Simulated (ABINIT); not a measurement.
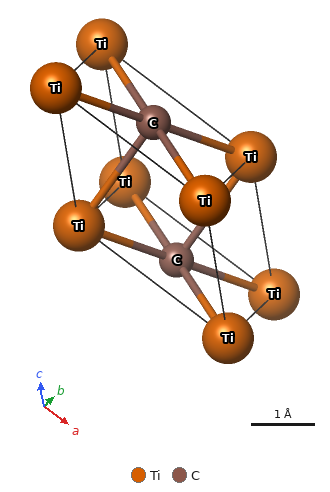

Figure 1. The starting structure (ball-and-stick view of the reduced cell, seen slightly off an axis). An atom can appear more than once, as a periodic image. Near neighbours in the periodic cell (some may lie outside the picture): Ti has 6 C at 2.12 to 2.17 Å; C has 6 Ti at 2.12 to 2.17 Å.

# Geometry relaxation of TiC

The run: geometry relaxation of TiC (I4/mmm, 2 atoms in the cell). Method and program: Kohn-Sham DFT of a periodic cell, PBE, JTH PAW PBE v2.0, no spin polarisation (ABINIT 10.8.3).

The structure derives from a Materials Project entry. The geometry was changed: biaxial strain of -2 %.

## The program's output
```
.Version 10.8.3 of ABINIT
 Symmetries : space group I4/m m m (#139); Bravais tI (body-center tetrag.)
================================================================================
 Values of the parameters that define the memory need of the present run
     intxc =       0    ionmov =      22      iscf =      17    lmnmax =      18
     lnmax =       6     mgfft =      24  mpssoang =       3    mqgrid =    3001
     natom =       2  nloc_mem =       2    nspden =       1   nspinor =       1
    nsppol =       1      nsym =      16    n1xccc =       1    ntypat =       2
    occopt =       3   xclevel =       2
       mpw =         540          nfft =       13824          nkpt =          40
 PAW method is used; the additional fine FFT grid is defined by:
   mgfftf=        32    nfftf =     32768
================================================================================
================================================================================

--------------------------------------------------------------------------------
------------- Echo of variables that govern the present computation ------------
--------------------------------------------------------------------------------
 -outvars: echo values of preprocessed input variables --------
            acell      5.7302462980E+00  5.7302462980E+00  5.6720756676E+00 Bohr
              amu      4.78800000E+01  1.20110000E+01
          chkprim           0
      chksymtnons           0
             ecut      1.90000000E+01 Hartree
           enunit           1
           ionmov          22
              ixc          11
         kptrlatt        7    0    0      0    7    0      0    0    7
          kptrlen      3.97045297E+01
            natom           2
            nband          12
            ngfft          24      24      24
          ngfftdg          32      32      32
             nkpt          40
            nstep         100
             nsym          16
            ntime          60
           ntypat           2
           occopt           3
        pawecutdg      3.80000000E+01 Hartree
          pawovlp     -1.0000000000E+00
         pawxcdev           0
           prtden           0
        prtebands           0
           prteig           0
            prtwf           0
            rprim      0.0000000000E+00  6.9992858240E-01  7.1421283910E-01
                       6.9992858240E-01  0.0000000000E+00  7.1421283910E-01
                       7.0710678120E-01  7.0710678120E-01  0.0000000000E+00
          spgroup         139
           tolmxf      5.00000000E-04
           tolsym      1.00000000E-06
           tolvrs      1.00000000E-09
           tsmear      1.83747000E-03 Hartree
            typat      1  2
           useylm           1
           xangst      0.0000000000E+00  0.0000000000E+00  0.0000000000E+00
                       2.1224044654E+00  2.1224044654E+00  2.1657188421E+00
            xcart      0.0000000000E+00  0.0000000000E+00  0.0000000000E+00
                       4.0107631681E+00  4.0107631681E+00  4.0926154772E+00
             xred      0.0000000000E+00  0.0000000000E+00  0.0000000000E+00
                       5.0000000000E-01  5.0000000000E-01  5.0000000000E-01
            znucl       22.00000    6.00000

================================================================================

 chkinp: Checking input parameters for consistency.

================================================================================
== DATASET  1 ==================================================================

--- !DatasetInfo
iteration_state: {dtset: 1, }
dimensions: {natom: 2, nkpt: 40, mband: 12, nsppol: 1, nspinor: 1, nspden: 1, mpw: 540, }
cutoff_energies: {ecut:  19.0, pawecutdg:  38.0, }
electrons: {nelect:   1.60000000E+01, charge:   0.00000000E+00, occopt:   3.00000000E+00, tsmear:   1.83747000E-03, }
meta: {optdriver: 0, ionmov: 22, optcell: 0, iscf: 17, paral_kgb: 0, }
...

 Exchange-correlation functional for the present dataset will be:
  GGA: Perdew-Burke-Ernzerhof functional - ixc=11
  J.P.Perdew, K.Burke, M.Ernzerhof, PRL 77, 3865 (1996)

 Real(R)+Recip(G) space primitive vectors, cartesian coordinates (Bohr,Bohr^-1):
 R(1)=  0.0000000  4.0107632  4.0926155  G(1)= -0.1246646  0.1246646  0.1221713
 R(2)=  4.0107632  0.0000000  4.0926155  G(2)=  0.1246646 -0.1246646  0.1221713
 R(3)=  4.0107632  4.0107632  0.0000000  G(3)=  0.1246646  0.1246646 -0.1221713
 Unit cell volume ucvol=  1.3166944E+02 bohr^3
 Angles (23,13,12)=  6.03352448E+01  6.03352448E+01  5.93295104E+01 degrees

 Coarse grid specifications (used for wave-functions):

 getcut: wavevector=  0.0000  0.0000  0.0000  ngfft=  24  24  24
         ecut(hartree)=     19.000   => boxcut(ratio)=   2.13493

 Fine grid specifications (used for densities):

 getcut: wavevector=  0.0000  0.0000  0.0000  ngfft=  32  32  32
         ecut(hartree)=     38.000   => boxcut(ratio)=   2.01284

--- Pseudopotential description ------------------------------------------------
- pspini: atom type   1  psp file is ./Ti.GGA_PBE-JTH.xml
 Pseudopotential format is: paw10
 basis_size (lnmax)=  6 (lmn_size= 18), orbitals=   0   0   1   1   2   2
 Spheres core radius: rc_sph= 2.30802695
 Shapefunction is BESSEL type: shapef(r,l)=aa(1,l)*jl(q(1,l)*r)+aa(2,l)*jl(q(2,l)*r)
 Radius for shape functions =  2.01037111
 Compensation charge density is not taken into account in XC energy/potential

- pspini: atom type   2  psp file is ./C.GGA_PBE-JTH.xml
 Pseudopotential format is: paw10
 basis_size (lnmax)=  4 (lmn_size=  8), orbitals=   0   0   1   1
 Spheres core radius: rc_sph= 1.50736703
 Shapefunction is SIN type: shapef(r)=[sin(pi*r/rshp)/(pi*r/rshp)]**2
 Radius for shape functions =  1.30052589
 Compensation charge density is not taken into account in XC energy/potential

   4.77916847E+02                                ecore*ucvol(ha*bohr**3)
--------------------------------------------------------------------------------

================================================================================

=== [ionmov=22] Limited-memory Broyden-Fletcher-Goldfarb-Shanno method
================================================================================

--- Iteration: ( 1/60) Internal Cycle: (1/1)
--------------------------------------------------------------------------------

---SELF-CONSISTENT-FIELD CONVERGENCE--------------------------------------------

--- !BeginCycle
iteration_state: {dtset: 1, itime: 1, icycle: 1, }
solver: {iscf: 17, nstep: 100, nline: 4, wfoptalg: 10, }
tolerances: {tolvrs: 1.00E-09, }
...

     iter   Etot(hartree)      deltaE(h)  residm     nres2
 ETOT  1  -63.278865367711    -6.328E+01 4.081E+00 2.248E+01
 ETOT  2  -64.458827092788    -1.180E+00 1.079E-01 2.138E+00
 ETOT  3  -64.455907466926     2.920E-03 2.535E-02 2.421E-01
 ETOT  4  -64.456116984536    -2.095E-04 3.885E-03 6.563E-03
 ETOT  5  -64.456138439531    -2.145E-05 3.104E-03 2.680E-03
 ETOT  6  -64.456132446041     5.993E-06 1.352E-03 9.227E-05
 ETOT  7  -64.456132817371    -3.713E-07 5.502E-04 4.933E-05
 ETOT  8  -64.456132737871     7.950E-08 8.363E-04 7.788E-07
 ETOT  9  -64.456132745390    -7.519E-09 4.641E-04 2.030E-07
 ETOT 10  -64.456132745066     3.234E-10 6.591E-04 5.241E-10

 At SCF step   10       nres2   =  5.24E-10 < tolvrs=  1.00E-09 =>converged.

 Cartesian components of stress tensor (hartree/bohr^3)
  sigma(1 1)= -4.99278751E-04  sigma(3 2)= -4.05120441E-13
  sigma(2 2)= -4.99278751E-04  sigma(3 1)= -4.05120982E-13
  sigma(3 3)= -2.30115340E-04  sigma(2 1)=  8.26779416E-13

--- !ResultsGS
iteration_state: {dtset: 1, itime: 1, icycle: 1, }
comment   : Summary of ground state results
lattice_vectors:
- [  0.0000000,   4.0107632,   4.0926155, ]
- [  4.0107632,   0.0000000,   4.0926155, ]
- [  4.0107632,   4.0107632,   0.0000000, ]
lattice_lengths: [   5.73025,    5.73025,    5.67208, ]
lattice_angles: [ 60.335,  60.335,  59.330, ] # degrees, (23, 13, 12)
lattice_volume:   1.3166944E+02
convergence: {deltae:  3.234E-10, res2:  5.241E-10, residm:  6.591E-04, diffor: null, }
etotal    :  -6.44561327E+01
entropy   :   0.00000000E+00
fermie    :   3.45091690E-01
cartesian_stress_tensor: # hartree/bohr^3
- [ -4.99278751E-04,   8.26779416E-13,  -4.05120982E-13, ]
- [  8.26779416E-13,  -4.99278751E-04,  -4.05120441E-13, ]
- [ -4.05120982E-13,  -4.05120441E-13,  -2.30115340E-04, ]
pressure_GPa:   1.2050E+01
xred      :
- [  0.0000E+00,   0.0000E+00,   0.0000E+00, Ti]
- [  5.0000E-01,   5.0000E-01,   5.0000E-01,  C]
cartesian_forces: # hartree/bohr
- [ -0.00000000E+00,  -0.00000000E+00,  -0.00000000E+00, ]
- [ -0.00000000E+00,  -0.00000000E+00,  -0.00000000E+00, ]
force_length_stats: {min:   0.00000000E+00, max:   0.00000000E+00, mean:   0.00000000E+00, }
...

 Integrated electronic density in atomic spheres:
 ------------------------------------------------
 Atom  Sphere_radius  Integrated_density
    1        2.30803         10.43775138
    2        1.50737          2.44820067

---OUTPUT-----------------------------------------------------------------------

 Cartesian coordinates (xcart) [bohr]
  0.00000000000000E+00  0.00000000000000E+00  0.00000000000000E+00
  4.01076316810073E+00  4.01076316810073E+00  4.09261547723685E+00
 Reduced coordinates (xred)
  0.00000000000000E+00  0.00000000000000E+00  0.00000000000000E+00
  5.00000000000000E-01  5.00000000000000E-01  5.00000000000000E-01
 Cartesian forces (fcart) [Ha/bohr]; max,rms= 0.00000E+00 0.00000E+00 (free atoms)
 -0.00000000000000E+00 -0.00000000000000E+00 -0.00000000000000E+00
 -0.00000000000000E+00 -0.00000000000000E+00 -0.00000000000000E+00
 Gradient of E wrt nuclear positions in reduced coordinates (gred)
  0.00000000000000E+00  0.00000000000000E+00  0.00000000000000E+00
  0.00000000000000E+00  0.00000000000000E+00  0.00000000000000E+00
 Total energy (etotal) [Ha]= -6.44561327450665E+01

 At Broyd/MD step   1, gradients are converged :
  max grad (force/stress) = 0.0000E+00 < tolmxf= 5.0000E-04 ha/bohr (free atoms)

================================================================================

 ----iterations are completed or convergence reached----

 Mean square residual over all n,k,spin=   29.606E-07; max=  65.907E-05
 reduced coordinates (array xred) for    2 atoms
       0.000000000000      0.000000000000      0.000000000000
       0.500000000000      0.500000000000      0.500000000000
 rms dE/dt=  0.0000E+00; max dE/dt=  0.0000E+00; dE/dt below (all hartree)
    1       0.000000000000      0.000000000000      0.000000000000
    2       0.000000000000      0.000000000000      0.000000000000

 cartesian coordinates (angstrom) at end:
    1      0.00000000000000     0.00000000000000     0.00000000000000
    2      2.12240446544816     2.12240446544816     2.16571884207340

 cartesian forces (hartree/bohr) at end:
    1     -0.00000000000000    -0.00000000000000    -0.00000000000000
    2     -0.00000000000000    -0.00000000000000    -0.00000000000000
 frms,max,avg= 0.0000000E+00 0.0000000E+00   0.000E+00  0.000E+00  0.000E+00 h/b

 cartesian forces (eV/Angstrom) at end:
    1     -0.00000000000000    -0.00000000000000    -0.00000000000000
    2     -0.00000000000000    -0.00000000000000    -0.00000000000000
 frms,max,avg= 0.0000000E+00 0.0000000E+00   0.000E+00  0.000E+00  0.000E+00 e/A
 length scales=  5.730246298000  5.730246298000  5.672075667600 bohr
              =  3.032315751706  3.032315751706  3.001533179775 angstroms
 Fermi (or HOMO) energy (eV) =   9.39042   Average Vxc (eV)= -12.51529
 Eigenvalues (   eV  ) for nkpt=  40  k points:
 kpt#   1, nband= 12, wtk=  0.00292, kpt=  0.0000  0.0000  0.0000 (reduced coord)
 -46.97630  -23.00602  -22.97692  -22.97692   -3.13325   10.05794   10.21831   10.21831
  11.13581   11.18477   11.21852   11.27526
 prteigrs : prtvol=0 or 1, do not print more k-points.

--- !EnergyTerms
iteration_state     : {dtset: 1, itime: 1, icycle: 1, }
comment             : Components of total free energy in Hartree
kinetic             :  1.11183073388546E+01
hartree             :  1.05559357666542E+01
xc                  : -5.46236741540193E+00
Ewald energy        : -5.18909818234207E+01
psp_core            :  3.62967187599785E+00
local_psp           : -3.29929977147073E+01
PAW spherical_terms :  5.86421137887479E-01
internal            : -6.44560108341358E+01
'-kT*entropy'       : -1.19303243299750E-04
total_energy        : -6.44561301373791E+01
total_energy_eV     : -1.75394065308944E+03
...

--- !EnergyTermsDC
iteration_state     : {dtset: 1, itime: 1, icycle: 1, }
comment             : '"Double-counting" decomposition of free energy'
band_energy         : -7.14893381574713E+00
Ewald energy        : -5.18909818234207E+01
psp_core            :  3.62967187599785E+00
xc_dc               : -1.00800826478114E+01
PAW spherical_terms :  1.03431296915823E+00
internal            : -6.44560134418232E+01
'-kT*entropy'       : -1.19303243299750E-04
total_energy_dc     : -6.44561327450665E+01
total_energy_dc_eV  : -1.75394072404823E+03
...

--- !EnergyTermsWithPAWCore
iteration_state     : {dtset: 1, itime: 1, icycle: 1, }
comment             : 'Components of total free energy, including PAW core contributions'
Total energy        : -8.91973085250485E+02
Total energy DC     : -8.91973087858173E+02
Total energy (eV)   : -2.42718241437703E+04
Total energy DC (eV): -2.42718242147291E+04
...

 Cartesian components of stress tensor (hartree/bohr^3)
  sigma(1 1)= -4.99278751E-04  sigma(3 2)= -4.05120441E-13
  sigma(2 2)= -4.99278751E-04  sigma(3 1)= -4.05120982E-13
  sigma(3 3)= -2.30115340E-04  sigma(2 1)=  8.26779416E-13

-Cartesian components of stress tensor (GPa)         [Pressure=  1.2050E+01 GPa]
- sigma(1 1)= -1.46892880E+01  sigma(3 2)= -1.19190549E-08
- sigma(2 2)= -1.46892880E+01  sigma(3 1)= -1.19190708E-08
- sigma(3 3)= -6.77022705E+00  sigma(2 1)=  2.43246902E-08

== END DATASET(S) ==============================================================
================================================================================

 -outvars: echo values of variables after computation  --------
            acell      5.7302462980E+00  5.7302462980E+00  5.6720756676E+00 Bohr
           etotal     -6.4456132745E+01
            fcart     -0.0000000000E+00 -0.0000000000E+00 -0.0000000000E+00
                      -0.0000000000E+00 -0.0000000000E+00 -0.0000000000E+00
            rprim      0.0000000000E+00  6.9992858240E-01  7.1421283910E-01
                       6.9992858240E-01  0.0000000000E+00  7.1421283910E-01
                       7.0710678120E-01  7.0710678120E-01  0.0000000000E+00
           strten     -4.9927875108E-04 -4.9927875108E-04 -2.3011534025E-04
                      -4.0512044118E-13 -4.0512098204E-13  8.2677941636E-13
           xangst      0.0000000000E+00  0.0000000000E+00  0.0000000000E+00
                       2.1224044654E+00  2.1224044654E+00  2.1657188421E+00
             xred      0.0000000000E+00  0.0000000000E+00  0.0000000000E+00
                       5.0000000000E-01  5.0000000000E-01  5.0000000000E-01
 Calculation completed.
```

This output came from the following input.

## The input
```
# Pseudopotentials
pp_dirpath "./"
pseudos "Ti.GGA_PBE-JTH.xml, C.GGA_PBE-JTH.xml"

# Structure
acell 5.730246298 5.730246298 5.6720756676
rprim
     0.0000000000     0.6999285824     0.7142128391
     0.6999285824     0.0000000000     0.7142128391
     0.7071067812     0.7071067812     0.0000000000
ntypat 2
znucl 22 6
natom 2
typat 1 2
xred
     0.0000000000     0.0000000000     0.0000000000
     0.5000000000     0.5000000000     0.5000000000
chkprim 0
chksymtnons 0
tolsym 1.0e-6

# Plane-wave basis
ecut 19.0
pawecutdg 38.0
pawxcdev 0
pawovlp -1

# k points
kptopt 1
ngkpt 7 7 7
nshiftk 1
shiftk 0.0 0.0 0.0

# Exchange and correlation
ixc 11

# Bands and occupations
nband 12
occopt 3
tsmear 0.00183747

# SCF cycle
nstep 100
tolvrs 1.0e-9

# Output
iomode 3
prtwf 0
prtden 0
prteig 0
prtebands 0
enunit 1

# Relaxation
ionmov 22
ntime 60
tolmxf 0.0005
```

Launch command:
```bash
abinit run.abi > log 2>&1
```

## Summary

- outcome: converged
- space group (tolerance 0.01 Å): I4/mmm (139)
- electrons treated: 16
- free energy: −1753.9407 eV
- Fermi energy: 9.390 eV
- gap on the k-point mesh: none (metallic)
- pressure: 12.05 GPa
- final volume: 19.51 Å³
- largest force (length of the vector): under 0.001 eV/Å
- hardware: 1 thread of AMD EPYC (Zen 3), 32 GiB of memory available, shared host
- wall time: 14 s
- peak memory: 0.1 GiB
